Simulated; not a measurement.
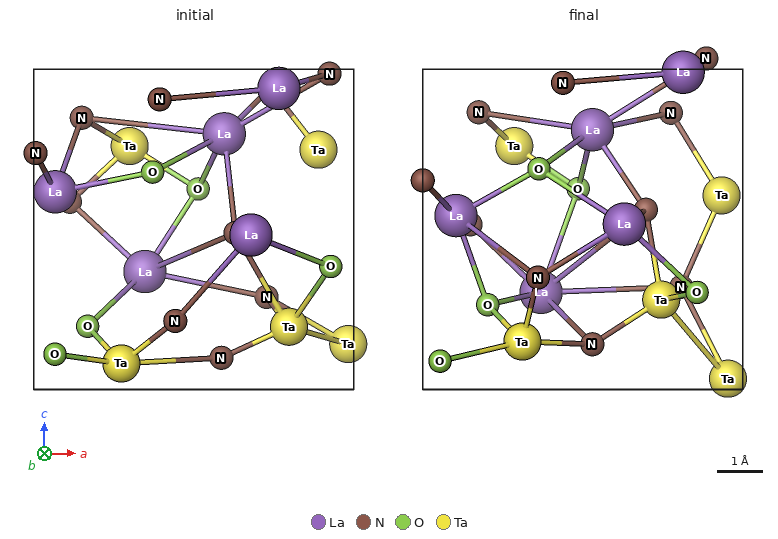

The structure of an amorphous cell of composition LaTaN$_{2}$O (coarse preliminary run) before (left) and after (right) a relaxation, at one scale.

Style: ball-and-stick. Shown: the cell of the calculation, along the b axis.

Method: DFT PBE, scalar-relativistic, plane waves, PAW.

Input file:
```yaml
crystal:
  lattice:
    - [7.2580315459, 0.0, 0.0]
    - [0.0, 7.2580315459, 0.0]
    - [0.0, 0.0, 7.2580315459]
  atoms:
    - { symbol: La, position: [0.5954276434, 0.5650393393, 0.7981347538] }
    - { symbol: La, position: [0.6789614485, 0.0199972906, 0.4822444808] }
    - { symbol: La, position: [0.7660028733, 0.1870922106, 0.9400035509] }
    - { symbol: La, position: [0.0678720149, 0.3834522878, 0.6171620812] }
    - { symbol: La, position: [0.3478148468, 0.7445443307, 0.3682789727] }
    - { symbol: "N", position: [0.1504868464, 0.6348547501, 0.8482986327] }
    - { symbol: "N", position: [0.7275088494, 0.7736326597, 0.2889364712] }
    - { symbol: "N", position: [0.4425214581, 0.1616231483, 0.2139343318] }
    - { symbol: "N", position: [0.3937779102, 0.0421943708, 0.9058288426] }
    - { symbol: "N", position: [0.5866630825, 0.4635426624, 0.0988730149] }
    - { symbol: "N", position: [0.1134873322, 0.8318213503, 0.5858278106] }
    - { symbol: "N", position: [0.924013132, 0.4291602514, 0.9859792182] }
    - { symbol: "N", position: [0.6303179748, 0.3944712532, 0.4886749891] }
    - { symbol: "N", position: [0.0061285802, 0.1364036899, 0.7380521587] }
    - { symbol: "N", position: [0.7398302655, 0.7972404463, 0.941384841] }
    - { symbol: O, position: [0.9278590732, 0.2841771529, 0.3839764885] }
    - { symbol: O, position: [0.066978017, 0.096649958, 0.1101159777] }
    - { symbol: O, position: [0.1687362381, 0.4794520709, 0.1973637779] }
    - { symbol: O, position: [0.5138625961, 0.8214516709, 0.6260843249] }
    - { symbol: O, position: [0.3716565982, 0.3041535275, 0.678806975] }
    - { symbol: Ta, position: [0.9824655356, 0.8615306366, 0.1418617055] }
    - { symbol: Ta, position: [0.7975159472, 0.5142191396, 0.1958954557] }
    - { symbol: Ta, position: [0.3000360714, 0.8797285245, 0.7600757171] }
    - { symbol: Ta, position: [0.2741388641, 0.2839340523, 0.0811858775] }
    - { symbol: Ta, position: [0.8895349073, 0.8219866104, 0.7486913896] }
basis:
  ecutwfc: 420
kpoints:
  mp_grid: { grid: [1, 1, 1] }
hamiltonian:
  xc: pbe
scf:
  occupations: { method: gaussian, width: 0.1 }
  convergence: { dr2_threshold: 0.0001 }
output:
  forces: true
  stress: false
  eigenvalues: true
relax:
  adjacent_minimum: "off"
  f_tol: 0.3
  max_steps: 10
```

Run as
```bash
dft run input.yaml --threads 8 --pin off --max-ram 14336MiB --backend cpu --events-out ev --progress --plain --runs-dir out
```

Question: Describe what moved and what it gained.

Answer: The relaxation stopped without meeting its thresholds, so the last structure isn't shown to be converged. It used up its limit of 10 steps. The largest move is that of N8, 1.31 Å along [−2 −2 3]. By element the largest moves are N 1.31 Å, Ta 1.10 Å, La 1.05 Å, O 0.82 Å. The cell doesn't change. Near-neighbour distances that change, for instance: La2–Ta21 3.504 → 5.092 Å, N12–Ta21 3.363 → 1.866 Å, N7–Ta25 3.555 → 2.289 Å, La3–N8 3.082 → 4.264 Å. New near contacts form: La2–O20 (3.36 → 2.55 Å), La3–O16 (3.50 → 2.35 Å), La4–N8 (4.31 → 3.19 Å), La4–O18 (3.21 → 2.20 Å). Near contacts open: La3–N8 (3.08 → 4.26 Å), La4–N12 (2.89 → 4.02 Å), La4–N6 (2.55 → 3.68 Å), N11–Ta23 (1.89 → 2.81 Å). Bond angles that change, for instance: N8–La2–N13 64.4° → 117.5°, La2–N8–Ta24 167.7° → 115.7°, N7–La2–N14 117.1° → 68.0°. The energy falls by 29.150 eV per cell of the calculation in 9 geometry steps. Largest force component: 7.7 eV/Å at the start, 1.4 eV/Å at the end. Cost: 14 s on 8 threads of Arm Neoverse V1, on a shared host, peak memory 0.48 GiB.

Limits of the set-up: the periodic images lie only 7.3 Å apart, so the values are limited by the cell's size.
